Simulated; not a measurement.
## Run report: Ti, geometry relaxation (part 2 of 2)

Continued. System: Ti (P6₃/mmc, 2 atoms in the cell). Method: DFT PBEsol, scalar-relativistic, plane waves, PAW, no spin polarisation; cutoff 420 eV, 18×18×10 k-mesh, Gaussian smearing of 0.1 eV. The structure derives from an entry of the Crystallography Open Database.

Geometry of the input (Å; fractional positions):
```
2.9500  0.0000  0.0000
-1.4750  2.5548  0.0000
0.0000  0.0000  4.6860
Ti 0.3333  0.6667  0.2500
Ti 0.6667  0.3333  0.7500
```

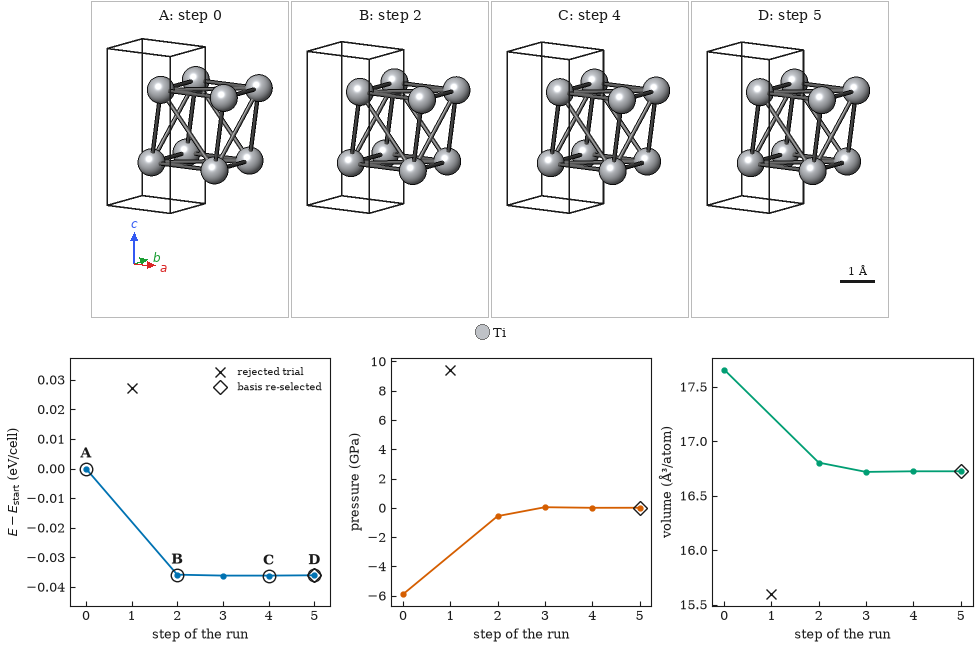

Fig. 1: Frames of the relaxation (ball-and-stick view of the cell of the calculation, repeated 2 × 2 × 1, seen slightly off an axis) above the curves, on which the letters mark them (the first geometry is step 0 here and step 1 in the log).

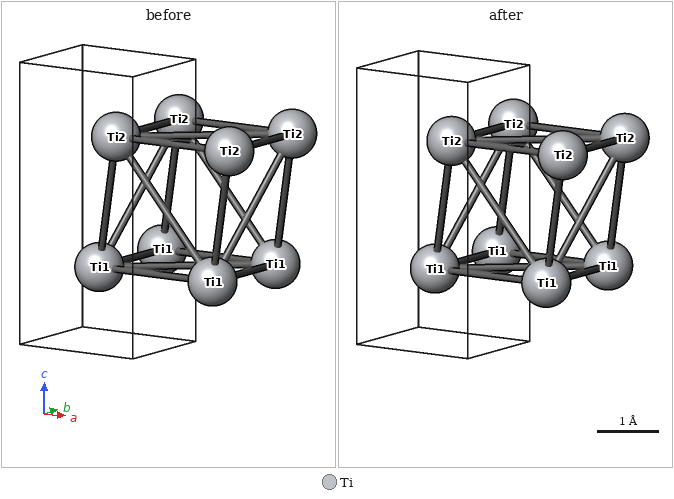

Fig. 2: Before (left) and after (right) the relaxation, at one scale (ball-and-stick view of the cell of the calculation, repeated 2 × 2 × 1, seen slightly off an axis). The atoms keep their places relative to the cell (all moves are under 0.005 Å). The volume changes by −5.3 %, with a = b 2.950 → 2.900 Å (−1.7 %), c 4.686 → 4.591 Å (−2.0 %). Distances before and after: Ti1–Ti2 2.897 → 2.841 Å, Ti1–Ti1 2.950 → 2.900 Å. The space group stays P6_3/mmc (No. 194). Over 4 geometry steps the energy falls by 36.2 meV per cell of the calculation. All forces vanish by symmetry, so only the cell relaxes. The pressure goes from −5.91 to 0.01 GPa. The line search rejected the trial step at point 1 (counted from 0) and went back. A last SCF at the same geometry on a re-selected plane-wave basis shifts the energy by +0.1 meV per cell of the calculation. (Atoms are counted from 1 in the order of the input.)

```
basis re-selected at this cell: Δ(F+E_penalty+E_count) = +1.116e-4 eV, ΔP = +0.004 GPa vs the last step (what re-selecting the basis moved, of the pressure what is left beyond the Pulay correction that the steps carried, after the strain that the cell walked since its last selection, with what the two solves' SCF thresholds leave and, on support functions, any second-order correction that the steps lacked; it is no measure of the basis error at this ecutwfc). This SCF's stress stands 1.82e-2 GPa from its target on what of the cell is left free (relax.cell.stress_tol is 5.00e-2 GPa) and its largest allowed force component is 3.98e-16 eV/Å (relax.f_tol is 5.00e-3 eV/Å): within both
SCF converged after 6 iterations
Free energy (F): -4947.798242 eV
Harris-Foulkes:  -4947.798242 eV  (|F-HF|=1.82e-12)
Internal energy: -4947.789128 eV  (E = F + TS)
E sigma→0 (E₀):  -4947.793685 eV
Entropy (-TS):   -0.009115 eV (-4.557 meV/atom)
Fermi energy:    13.866734 eV
--- Per-component energies (eV) ---
  E_band       = -300.135988
  E_kinetic    = 546.109495
  E_local      = -1584.757579  (includes V_loc(G=0)·N_el)
  E_nonlocal   = 18.766225
  E_hartree    = 652.314418
  E_xc         = -193.882685
  E_vxc        = -243.650931  (∫ρ·V_xc dr)
  E_paw        = -2045.109728  (= ΣΔE_a)
  E_vpaw       = -341.232246  (= ΣTr[D̂ρ^β])
  E_aug_tail   = 0.000211  (compensation charges beyond the density's cutoff)
  E_ewald      = -2341.508253
  E_core_change = 0.278769  (= ΣΔE_core)
  E_smearing   = -0.009115  (= −TS)
  E_closure    = 0.000000  (closes the sum)
  Σ components = -4947.798242   (vs F -4947.798242, Δ=0.00e0)
--- Forces (eV/Å), atoms counted from 1 ---
  atom   1  Ti     0.00000000    -0.00000000     0.00000000
  atom   2  Ti     0.00000000     0.00000000     0.00000000
  max |Σ_I F_I| component: 1.11e-16 eV/Å
--- Stress (GPa, compression-positive) ---
        0.018180       0.000000       0.000000
        0.000000       0.018180       0.000000
        0.000000       0.000000      -0.011331
  P = ⅓ Tr σ = 0.0083 GPa (0.083 kbar)
--- Band table (eV; the first three rows and the last of 222) ---
  k-point 0: bands = ["-42.6619", "-42.4973", "-19.4214", "-18.6872", "-18.6872", "-18.6039", "-18.5717", "-18.5717", "7.5854", "11.0743", "14.6538", "14.6538", "14.7409", "14.7881", "15.1865", "15.1865"]
  k-point 1: bands = ["-42.6579", "-42.5014", "-19.4023", "-18.6844", "-18.6844", "-18.6248", "-18.5745", "-18.5745", "7.6732", "11.0388", "14.5835", "14.6079", "14.6079", "14.7382", "15.1362", "15.1362"]
  k-point 2: bands = ["-42.6464", "-42.5132", "-19.3464", "-18.6853", "-18.6762", "-18.6762", "-18.5828", "-18.5828", "7.9316", "10.9016", "14.2374", "14.5257", "14.5257", "14.5966", "15.0057", "15.0057"]
  k-point 221: bands = ["-42.4831", "-42.4831", "-19.2094", "-19.2094", "-18.9994", "-18.9994", "-18.7145", "-18.7145", "12.5551", "12.5551", "12.7203", "12.7203", "13.6635", "13.6635", "15.6058", "15.6058"]
--- Relaxed structure (5 steps of the walk, 4 accepted, 1 SCFs on fresh bases) ---
  F+E_penalty+E_count = -4947.79824224 eV   max|allowed force component| = 3.978e-16 eV/Å   (the final SCF, on the basis selected at the relaxed cell)
  cell:  # Å, volume = 33.4475 Å³
    - [2.9004352002820313, 0.0, 0.0]
    - [-1.4502176001410156, 2.511850565474845, 0.0]
    - [0.0, 0.0, 4.590990446770747]
  atoms:
    - { symbol: Ti, position: [0.3333333333333333, 0.6666666666666666, 0.25] }
    - { symbol: Ti, position: [0.6666666666666666, 0.3333333333333333, 0.7500000000000001] }
```

**Trajectory as extended XYZ (Å, eV, eV/Å), 6 frames, from step=1 to step=6**
```
2
Lattice="2.9500 0.0000 0.0000 -1.4750 2.5548 0.0000 0.0000 0.0000 4.6860" Properties=species:S:1:pos:R:3:forces:R:3 step=1 energy=-4947.76219 pressure_GPa=-5.91
Ti    0.0000    1.7032    1.1715    0.0000   0.0000   0.0000
Ti    1.4750    0.8516    3.5145    0.0000   0.0000   0.0000
2
Lattice="2.8292 0.0000 0.0000 -1.4146 2.4502 0.0000 0.0000 0.0000 4.4990" Properties=species:S:1:pos:R:3:forces:R:3 step=2 energy=-4947.73508 pressure_GPa=9.45 accepted=F
Ti    0.0000    1.6334    1.1248    0.0000   0.0000   0.0000
Ti    1.4146    0.8167    3.3743    0.0000   0.0000   0.0000
2
Lattice="2.9035 0.0000 0.0000 -1.4518 2.5145 0.0000 0.0000 0.0000 4.6030" Properties=species:S:1:pos:R:3:forces:R:3 step=3 energy=-4947.79804 pressure_GPa=-0.56
Ti    0.0000    1.6764    1.1508    0.0000   0.0000   0.0000
Ti    1.4518    0.8382    3.4523    0.0000   0.0000   0.0000
2
Lattice="2.8998 0.0000 0.0000 -1.4499 2.5113 0.0000 0.0000 0.0000 4.5915" Properties=species:S:1:pos:R:3:forces:R:3 step=4 energy=-4947.79835 pressure_GPa=0.04
Ti    0.0000    1.6742    1.1479    0.0000   0.0000   0.0000
Ti    1.4499    0.8371    3.4437    0.0000   0.0000   0.0000
2
Lattice="2.9004 0.0000 0.0000 -1.4502 2.5119 0.0000 0.0000 0.0000 4.5910" Properties=species:S:1:pos:R:3:forces:R:3 step=5 energy=-4947.79835 pressure_GPa=0.00
Ti    0.0000    1.6746    1.1477    0.0000   0.0000   0.0000
Ti    1.4502    0.8373    3.4432    0.0000   0.0000   0.0000
2
Lattice="2.9004 0.0000 0.0000 -1.4502 2.5119 0.0000 0.0000 0.0000 4.5910" Properties=species:S:1:pos:R:3:forces:R:3 step=6 energy=-4947.79824 pressure_GPa=0.01
Ti    0.0000    1.6746    1.1477    0.0000   0.0000   0.0000
Ti    1.4502    0.8373    3.4432    0.0000   0.0000   0.0000
```

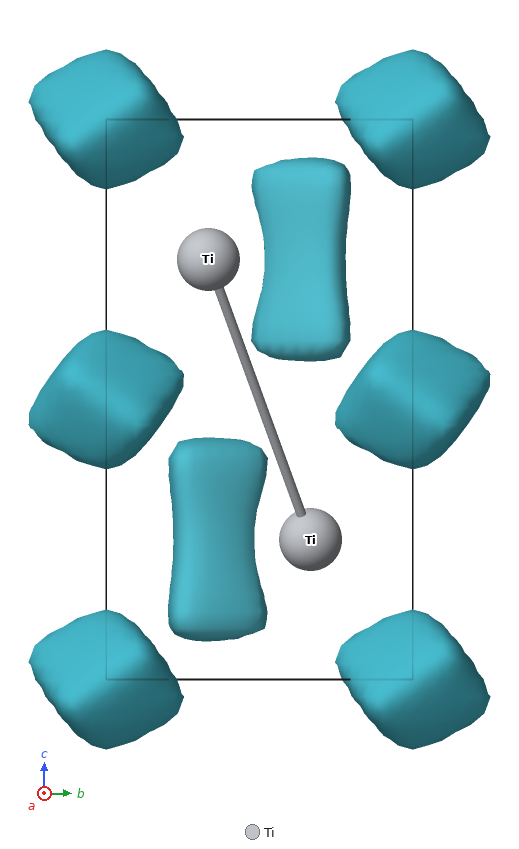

Fig. 3: Isosurface of the ELF at 0.55 (cyan), seen along the a axis. Only the valence region is drawn (cores and ρ < 0.01 e/Å³ removed). Sticks mark near contacts. The outline is the cell set on symmetry axes. Values along some short contacts: Ti–Ti (2.84 Å): the ELF is about 0.20 at the midpoint; no localised pair between them. Ti–Ti (2.90 Å): the ELF is about 0.25 at the midpoint; no localised pair between them. The plotted fields are those of the smooth pseudo-waves, so they aren't physical inside the PAW spheres.

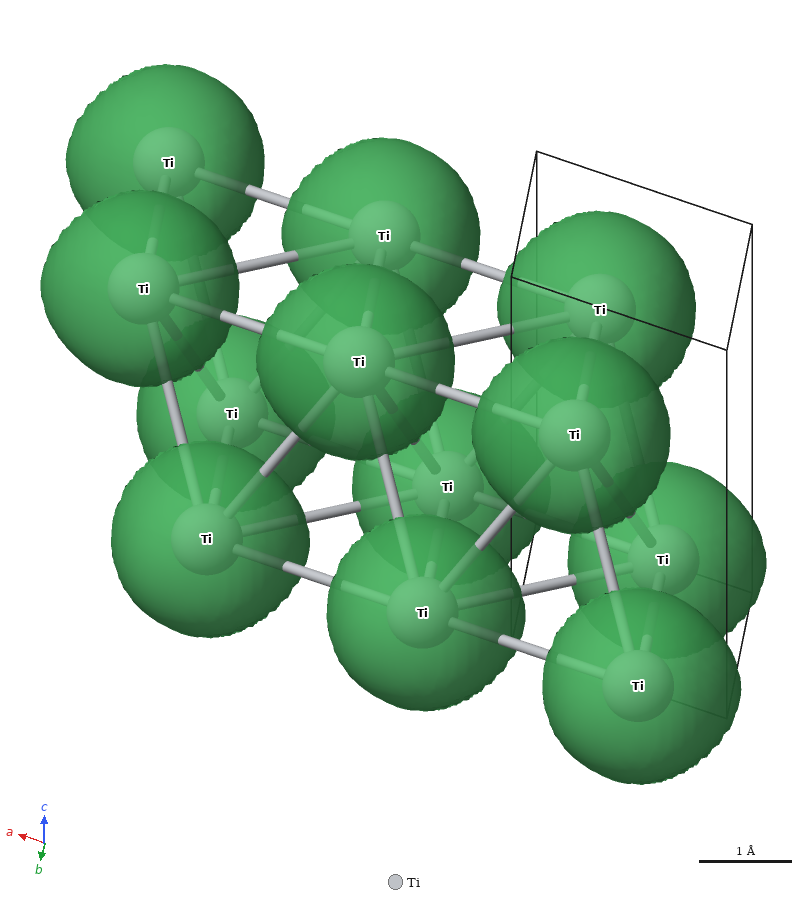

Fig. 4: Isosurface of the valence electron density at 0.3 e/Å³ (green), seen at an oblique angle. Sticks mark near contacts. The outline is the cell set on symmetry axes. At this value the density breaks into separate islands; it holds about 80 % of the electrons treated as valence (semicore included). It is pinched off along the Ti–Ti (2.84 Å) and Ti–Ti (2.90 Å) contacts. On the grid the lowest density along these lines, outside the cores, is 0.2 e/Å³ (Ti–Ti, 2.84 Å) and 0.2 e/Å³ (Ti–Ti, 2.90 Å).

**Results in brief**

| quantity | value |
| --- | --- |
| outcome | converged |
| space group (tolerance 0.01 Å) | P6₃/mmc (194) |
| electrons treated | 24 |
| free energy | −4947.7982 eV |
| Fermi energy | 13.867 eV |
| gap on the k-point mesh | none (metallic) |
| pressure | 0.01 GPa |
| final volume | 33.45 Å³ |
| largest force (length of the vector) at the end | under 0.001 eV/Å |
| final cell | a = 2.900 Å, b = 2.900 Å, c = 4.591 Å, α = 90.00°, β = 90.00°, γ = 120.00° |
| wall time | 20 s (CPU time 39 s) |
| peak memory | 0.49 GiB |

Hardware used: one thread of Intel Xeon 6975P-C (Granite Rapids). The host was shared, and the program was a development build.
